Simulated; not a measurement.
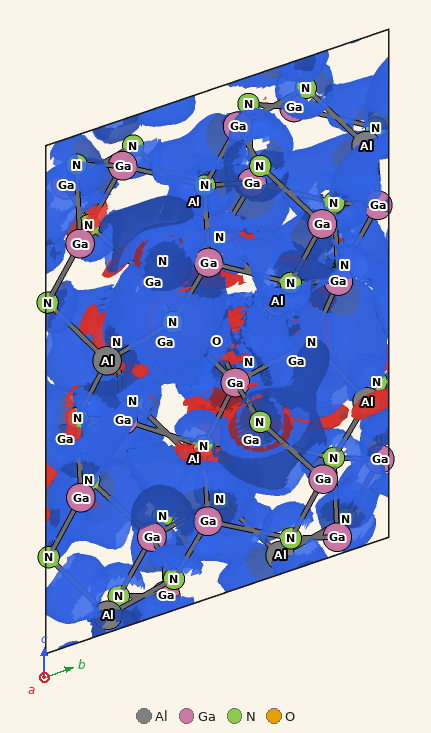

Figure. Interstitial O in AlGa3N4 (64-site supercell, charge −1 at the neutral defect's positions). Change of density from the neutral defect, for each electron added, positive where density is gained: blue surfaces at +0.002 and red ones at −0.002 1/Å³, in the supercell (defect at the centre) seen along the a axis (the regions close to the nuclei are left out). Cores are masked to 0.8 Å (Al), 0.8 Å (Ga), 0.6 Å (N) and 0.6 Å (O).

Host space group Pm; k mesh 2×2×1, Gaussian smearing of 0.05 eV; spin-polarised; the charge is compensated by a uniform background, with no correction for the cell's size. The host cell comes from a database of computed structures, not from a measurement. Periodic copies of the defect are only 8.2 Å apart, so its states may overlap. The defect started at one place with small seeded moments; other sites and spin states weren't tried.

Computed with DFT PBE, scalar-relativistic, plane waves, PAW.

In a PAW calculation such maps are meaningful between the atoms, not at the nuclei.

### Does the defect hold the charge?

The map is the change of the whole density, so it holds the host's screening as well as the carrier: about 30 % of it stands above the even share that like atoms far from the site hold, and about 10 % lies on the four atoms within 2.1 Å of the site, out of 65. The largest shares are on the O atom at the site (10 %), two N atoms 2.3 Å from the site (10 % together) and one N atom 2.4 Å from the site (under 10 %). Shares are sums over atomic cells sized by the Bader volumes. The moment goes from 0.0 to 1.0 μB. The moment changes by about one μB, so the electron added is of one spin; this alone doesn't say whether it belongs to the defect or to a host band.

Run times: 2.5 min (charged defect), 13 s (perfect supercell) and 2.5 min (neutral defect), on 8 threads of Arm Neoverse V2, with other jobs on the host.
